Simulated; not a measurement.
Run report: SiO₂, single-point calculation (part 1 of 2)

The run: single-point calculation of SiO₂ (slab, 21 atoms in the cell). Method and program: DFT r2SCAN, scalar-relativistic, plane waves, PAW, no spin polarisation.

The structure derives from an entry of the Crystallography Open Database. It belongs to a series of runs on one base structure; here: (1 0 0) slab cut from the bulk. Figures and captions count atoms from 1; the log counts them from 0 in places.

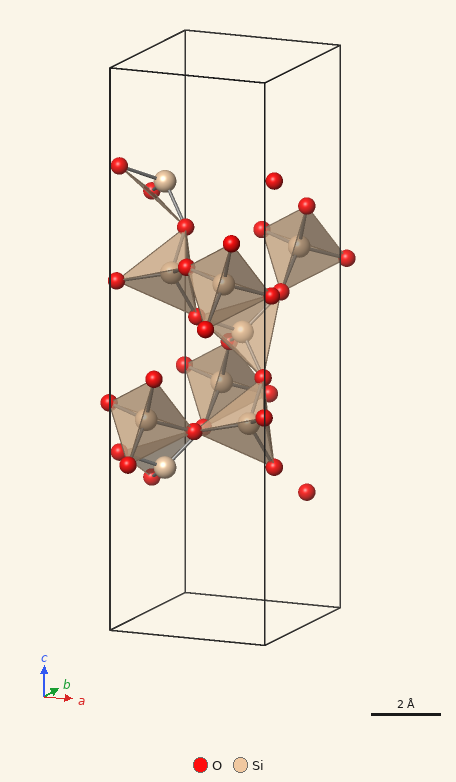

*The input geometry (polyhedral view of the cell of the calculation, with the vacuum cut short, seen slightly off an axis; polyhedra are completed across the faces of the cell). An atom can appear more than once, as a periodic image.*

### Results in brief

| quantity | value |
| --- | --- |
| outcome | converged |
| electrons treated | 112 |
| free energy | −12450.7512 eV |
| vacuum level above the Fermi level, top face | 6.62 eV |
| vacuum level above the Fermi level, bottom face | 6.62 eV |
| Fermi energy | −2.070 eV |
| gap on the k-point mesh | 1.74 eV |
| vacuum level above the Fermi level (upper face) | 6.62 eV |
| largest force (length of the vector) | 6.164 eV/Å |
| hardware | 2 threads of Intel Xeon (Granite Rapids), 32 GiB of memory available, shared host |
| wall time | 65 s (CPU time 2.1 min) |
| peak memory | 2.2 GiB |

### Remarks

The program warns: the exchange-correlation potential is rough where the density is thin.

### Input
```yaml
crystal:
  lattice:
    - [4.9207348796, 0.0, 0.0]
    - [0.0, 5.4146761696, 0.0]
    - [0.0, 0.0, 24.7505006193]
  atoms:
    - { symbol: O, position: [0.8411971015, 0.8822130097, 0.3030241737] }
    - { symbol: Si, position: [0.0311416348, 0.6666666667, 0.3278224155] }
    - { symbol: O, position: [0.8411971015, 0.4511203237, 0.3526206573] }
    - { symbol: O, position: [0.2213811085, 0.784453657, 0.3741697874] }
    - { symbol: O, position: [0.43742179, 0.215546343, 0.3989680292] }
    - { symbol: Si, position: [0.7344291826, 0.3333333333, 0.4085493163] }
    - { symbol: Si, position: [0.2344291826, 0.0, 0.4192730992] }
    - { symbol: O, position: [0.93742179, 0.1177869903, 0.4288543863] }
    - { symbol: O, position: [0.7213811085, 0.5488796763, 0.4536526281] }
    - { symbol: O, position: [0.3411971015, 0.8822130097, 0.4752017582] }
    - { symbol: Si, position: [0.5311416348, 0.6666666667, 0.5] }
    - { symbol: O, position: [0.3411971015, 0.4511203237, 0.5247982418] }
    - { symbol: O, position: [0.7213811085, 0.784453657, 0.5463473719] }
    - { symbol: O, position: [0.93742179, 0.215546343, 0.5711456137] }
    - { symbol: Si, position: [0.2344291826, 0.3333333333, 0.5807269008] }
    - { symbol: Si, position: [0.7344291826, 0.0, 0.5914506837] }
    - { symbol: O, position: [0.43742179, 0.1177869903, 0.6010319708] }
    - { symbol: O, position: [0.2213811085, 0.5488796763, 0.6258302126] }
    - { symbol: O, position: [0.8411971015, 0.8822130097, 0.6473793427] }
    - { symbol: Si, position: [0.0311416348, 0.6666666667, 0.6721775845] }
    - { symbol: O, position: [0.8411971015, 0.4511203237, 0.6969758263] }
basis:
  ecutwfc: 500
kpoints:
  mp_grid: { grid: [6, 5, 1] }
hamiltonian:
  xc: r2scan
scf:
  occupations: { method: gaussian, width: 0.05 }
output:
  forces: true
  stress: true
  eigenvalues: true
  write_density: true
  write_potential: true
  elf: true
  volumetric_format: npy
efield:
  axis: 3
  dipole_correction: true
  ramp_width: 0.04
```

Launch command:
```bash
dft run input.yaml --threads 2 --pin off --max-ram 5120MiB --backend cpu --events-out ev --progress --plain --runs-dir out
```

### Output
```
Engine: dft, x86_64-unknown-linux-gnu
Pseudopotentials: kind: paw
Pseudopotential: O, paw, valence charge 6, recommended cutoff 500 eV (meta_gga), O.paw
Pseudopotential: Si, paw, valence charge 4, recommended cutoff 500 eV (meta_gga), Si.paw
Functional definition: r2SCAN
  parameter k0 = 0.174
  parameter k1 = 0.065
  parameter a1 = 4.9479
  exchange = r2scan_x(k0 = k0, k1 = k1, a1 = a1)
  correlation = r2scan_c
Crystal: 21 atoms, lattice volume = 659.457 Å³
Basis set: ecut = 500 eV, 16717 PW (Γ), exchange–correlation on 144×160×768 points (64 copies of the dense FFT grid, shifted against one another)
Bands: 77, of which v1, the nominal top of the filled ones, is band 56 counted from 1 (55 counted from 0)
Symmetry: 1 space group operations
k-points: 16 of 30 (time reversal used)
Non-local potential: O, projectors of the file, l = 0: 2, l = 1: 2, l = 2: 1
Non-local potential: Si, projectors of the file, l = 0: 2, l = 1: 2, l = 2: 2
PAW form: soft (Blöchl's): semilocal exchange-correlation on the pseudo side does not see the compensation charge
PAW frozen core: O, regenerated for the run's functional (the file was generated under x = pbe(κ = 0.804, μ = 0.2195149727645171), c = pbe(β = 0.06672455060314922))
PAW frozen core: Si, regenerated for the run's functional (the file was generated under x = pbe(κ = 0.804, μ = 0.2195149727645171), c = pbe(β = 0.06672455060314922))
PAW one-centre angular grid: O, 302 points (default); XC on 160 Gauss nodes
PAW one-centre angular grid: Si, 302 points (default); XC on 160 Gauss nodes
Initial density: superposition of atomic densities (neutral atoms: chi_scale 0, normalization atom), corrected by the library's trained network
Initial wavefunctions: pseudopotential atomic-orbital guess
Functional: x = r2scan, c = r2scan; τ floored in thin density (d = 2e-4 eV/Å³)
SCF iter   1: F=—  HF=-12450.312485 eV  |F-HF|=—  |Δ(HF+E_count)|=         —  Δρ=7.83e-3  dr2=6.90e-1  dr2_τ=1.76e0  ethr=1.77e-3  p=-0.000 e·Å  D=-2.72e-12 V/Å  ΔV_dip=0.00 eV  dr2_dipole=3.21e-9  V_vac-E_F(+/−)=6.79/6.79 eV  ⟨swp⟩=7.6  Hψ=6619  notcnv=0  defer=176
efield: sawtooth ramp at fractional position 0.9800 (placed from the atoms, in the widest stretch of the axis that holds none; the zero of the levels goes with the place), width 0.0400; the density the first Hamiltonian is built on has a dipole p = -0.000 e·Å; the dipole correction subtracts the counter field D = -2.72e-12 V/Å, which shifts the + side's vacuum level by +0.00 eV against the − side's; the planar-averaged density in the ramp window peaks in size at 9.2e-6 e/Å³
preconditioner: auto → Resta (q_TF=auto, 2.030 Å⁻¹)  ε∞=1.9  [insulator: Δε(μ)=2.186 eV  Ē_g=16.566 eV  σ=0.050 eV  W_gap=1.00  n_scr=102 (ndim 8)  ℏωp=15.3 eV  f_vac=0.560  D(μ)=0.00/eV (n_scr^D=0)  ε∞_Penn≈1.9  vacuum switching on, ρ_ref=2.0e-2 e/Å³]
SCF iter   2: F=—  HF=-12450.809892 eV  |F-HF|=—  |Δ(HF+E_count)|=   4.97e-1  Δρ=9.34e-3  dr2=4.57e-1  dr2_τ=5.55e-2  ethr=6.16e-4  p=0.000 e·Å  D=1.37e-5 V/Å  ΔV_dip=-0.00 eV  dr2_dipole=2.99e-9  V_vac-E_F(+/−)=6.48/6.49 eV  ⟨swp⟩=3.2  Hψ=2309  notcnv=0  defer=251
SCF iter   3: F=—  HF=-12450.754119 eV  |F-HF|=—  |Δ(HF+E_count)|=   5.58e-2  Δρ=2.96e-3  dr2=4.94e-2  dr2_τ=4.79e-3  ethr=4.08e-4  p=0.000 e·Å  D=5.81e-6 V/Å  ΔV_dip=-0.00 eV  dr2_dipole=2.30e-10  V_vac-E_F(+/−)=6.68/6.68 eV  ⟨swp⟩=3.0  Hψ=1830  notcnv=0  defer=251
SCF iter   4: F=—  HF=-12450.750238 eV  |F-HF|=—  |Δ(HF+E_count)|=   3.88e-3  Δρ=9.87e-4  dr2=3.73e-3  dr2_τ=4.81e-4  ethr=4.41e-5  p=-0.000 e·Å  D=-1.08e-6 V/Å  ΔV_dip=0.00 eV  dr2_dipole=5.48e-12  V_vac-E_F(+/−)=6.63/6.63 eV  ⟨swp⟩=2.3  Hψ=1673  notcnv=0  defer=249
SCF iter   5: F=—  HF=-12450.750890 eV  |F-HF|=—  |Δ(HF+E_count)|=   6.52e-4  Δρ=1.80e-4  dr2=1.19e-4  dr2_τ=2.00e-5  ethr=3.33e-6  p=-0.000 e·Å  D=-1.92e-6 V/Å  ΔV_dip=0.00 eV  dr2_dipole=4.69e-11  V_vac-E_F(+/−)=6.62/6.62 eV  ⟨swp⟩=2.0  Hψ=1826  notcnv=0  defer=249
SCF iter   6: F=—  HF=-12450.750980 eV  |F-HF|=—  |Δ(HF+E_count)|=   9.03e-5  Δρ=6.84e-5  dr2=1.83e-5  dr2_τ=2.15e-6  ethr=1.06e-7  p=-0.000 e·Å  D=-6.87e-8 V/Å  ΔV_dip=0.00 eV  dr2_dipole=5.34e-14  V_vac-E_F(+/−)=6.62/6.62 eV  ⟨swp⟩=2.0  Hψ=1750  notcnv=0  defer=249
SCF iter   7: F=—  HF=-12450.751169 eV  |F-HF|=—  |Δ(HF+E_count)|=   1.89e-4  Δρ=1.46e-5  dr2=1.42e-6  dr2_τ=1.22e-7  ethr=1.64e-8  p=-0.000 e·Å  D=-6.63e-8 V/Å  ΔV_dip=0.00 eV  dr2_dipole=2.38e-12  V_vac-E_F(+/−)=6.62/6.62 eV  ⟨swp⟩=2.0  Hψ=1800  notcnv=0  defer=249
SCF iter   8: F=—  HF=-12450.751170 eV  |F-HF|=—  |Δ(HF+E_count)|=   4.62e-7  Δρ=4.77e-6  dr2=1.03e-7  dr2_τ=1.04e-8  ethr=1.27e-9  p=0.000 e·Å  D=3.72e-7 V/Å  ΔV_dip=-0.00 eV  dr2_dipole=8.36e-12  V_vac-E_F(+/−)=6.62/6.62 eV  ⟨swp⟩=2.0  Hψ=1850  notcnv=0  defer=249
SCF iter   9: F=-12450.751170 eV  HF=-12450.751170 eV  |F-HF|=1.42e-8  |Δ(HF+E_count)|=   8.11e-8  Δρ=2.24e-6  dr2=3.14e-8  dr2_τ=2.93e-9  ethr=8.93e-11  p=-0.000 e·Å  D=-5.30e-7 V/Å  ΔV_dip=0.00 eV  dr2_dipole=2.11e-11  V_vac-E_F(+/−)=6.62/6.62 eV  ⟨swp⟩=25.0  Hψ=12678  notcnv=0
SCF 1 converged in 9 iterations: F = -12450.751170 eV  dr2 = 3.14e-8
  greatest PAW one-centre occupation: 0.880 electrons in one spin orbital (limit 2), on the O atom at site 0 (counted from 0), in its partial waves of l = 0
WARN: The output density's exchange-correlation potential varies sharply where the density is thin. Do not read a vacuum level from v_tot or v_xc, or from such a field of the output density. On a cell that repeats whose density bears no net charge and no dipole along the vacuum's axis use v_es (v_loc + v_h of the components); under efield.dipole_correction with no amplitude use v_es + v_field, which holds any external_charges[].barrier, or the levels of the report's work_function block, which leave it out; under a non-zero efield.amplitude the vacuum is tilted and has no level; on a cell that repeats and bears such a dipole with no correction it is tilted too, and efield.dipole_correction with no amplitude gives each side of its ramp a level where efield: is served; in a cell that repeats whose density bears a net charge (total_charge, or a fill off its count) it is curved and has none; of a slab under crystal.periodic whose density bears no net charge use v_es, which has a level on each side, short of where the two are joined; of another it falls or rises all the way out and has none; of a slab beside external_charges read slab_vacuum_level instead, which it has where they leave it neutral. The grid or the basis barely resolves most such structure, and the values can differ between equally converged runs; as a rule a tighter scf.convergence.dr2_threshold does not remove it. Where the density itself ripples (under the LDA too) a higher basis.ecutwfc lessens it. The files hold the spikes' plane waves up to the density's cutoff. Files: v_tot_of_output_density and the like, and their columns of v_z.tsv (output.write_potential); v_xc_of_output_density and the like, and their columns of v_comp_z.tsv (output.write_potential_components). Measured: with its Gaussian average of σ = 0.25 Å subtracted twice, the exchange-correlation potential is over 0.1 eV at 9714 of the grid points where the equally averaged density (valence and model cores) is under 1e-3 e/Å³, and 0.858 eV at the most among them, at an averaged density of 9.8e-4 e/Å³. The input density's (outcome.potential() and, of a run that writes arrays, v_tot and v_xc) is over 0.1 eV, so measured, at 1428 points of its own thin density, 0.857 eV at the most. See output.write_potential in the manual, Limitations
SCF converged after 9 iterations
Free energy (F): -12450.751170 eV
Harris-Foulkes:  -12450.751170 eV  (|F-HF|=1.42e-8)
Internal energy: -12450.751170 eV  (E = F + TS)
E sigma→0 (E₀):  -12450.751170 eV
Fermi energy:    -2.070323 eV
Dipole field:    D = 0.000003 V/Å  (p = 0.000010 e·Å, saw-weighted, corrected)
Work function:   Φ+ = 6.6165 eV   Φ− = 6.6166 eV
Levels:          The Fermi level and band energies are counted from a zero that moves with the ramp; work functions are not
```
